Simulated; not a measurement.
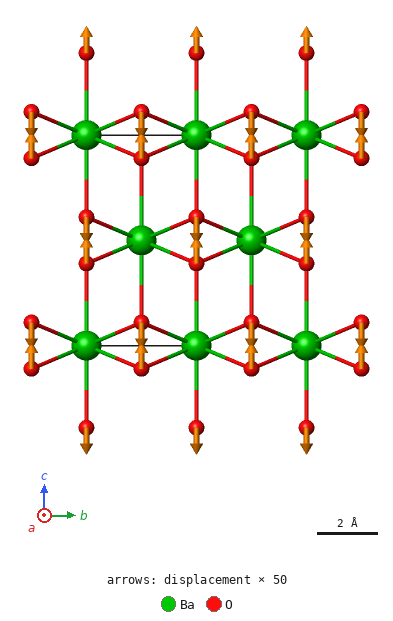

This is a relaxation of solid BaO$_{2}$ (a generated structure, set up in I4/mmm) (coarse preliminary run). The starting structure is drawn; orange arrows show the displacements (the part carried along by the change of the cell is left out), magnified 50 times.

A ball-and-stick model of the conventional cell (2 times the calculation's cell), repeated 1 × 2 × 1 with one cell outlined, seen along the a axis. Lengths and directions refer to the drawn axes.

Case: Sr → Ba on all its sites, cell and atoms relaxed.

Theory: DFT PBE, scalar-relativistic, plane waves, PAW.

Input
```yaml
crystal:
  lattice:
    - [-1.852050505, 1.852050505, 3.5438844867]
    - [1.852050505, -1.852050505, 3.5438844867]
    - [1.852050505, 1.852050505, -3.5438844867]
  atoms:
    - { symbol: Ba, position: [0.0, 0.0, 0.0] }
    - { symbol: O, position: [0.3898079161, 0.3898079161, 0.0] }
    - { symbol: O, position: [0.6101920839, 0.6101920839, 0.0] }
basis:
  ecutwfc: 420
kpoints:
  mp_grid: { grid: [8, 8, 8] }
hamiltonian:
  xc: pbe
scf:
  occupations: { method: gaussian, width: 0.1 }
output:
  forces: true
  stress: true
  eigenvalues: true
relax:
  adjacent_minimum: "off"
  f_tol: 0.05
  max_steps: 60
  cell: { stress_tol: 0.5 }
```

**What did the optimiser do to the structure, and how much energy did it gain?**

The energy falls by 37.7 meV per atom in 4 accepted moves (6 points after the start). Largest force component: 1.2 eV/Å at the start, 0.0071 eV/Å at the end. The pressure goes from 2.97 to 0.25 GPa. At 2 points the geometry stayed and the basis and grid were re-selected for the new cell (energy shift of 4.2 meV per atom at most each time). The largest moves relative to the cell, 0.018 Å, are those of O2 and O3. O2 goes along +c. Ba stays in place. The drawn cell changes as follows: a = b 3.704 → 3.825 Å (+3.3 %), c 7.088 → 6.939 Å (−2.1 %); the volume changes by +4.4 %. Near-neighbour distances that change, for instance: Ba1–O2 2.733 → 2.806 Å, O2–O3 1.562 → 1.492 Å, Ba1–O2 (another image) 2.763 → 2.723 Å. Bond angles that change, for instance: Ba1–O2–Ba1 146.8° → 149.2°. The space group stays I4/mmm (No. 139). The run took of the order of 12 core-seconds on a shared host.
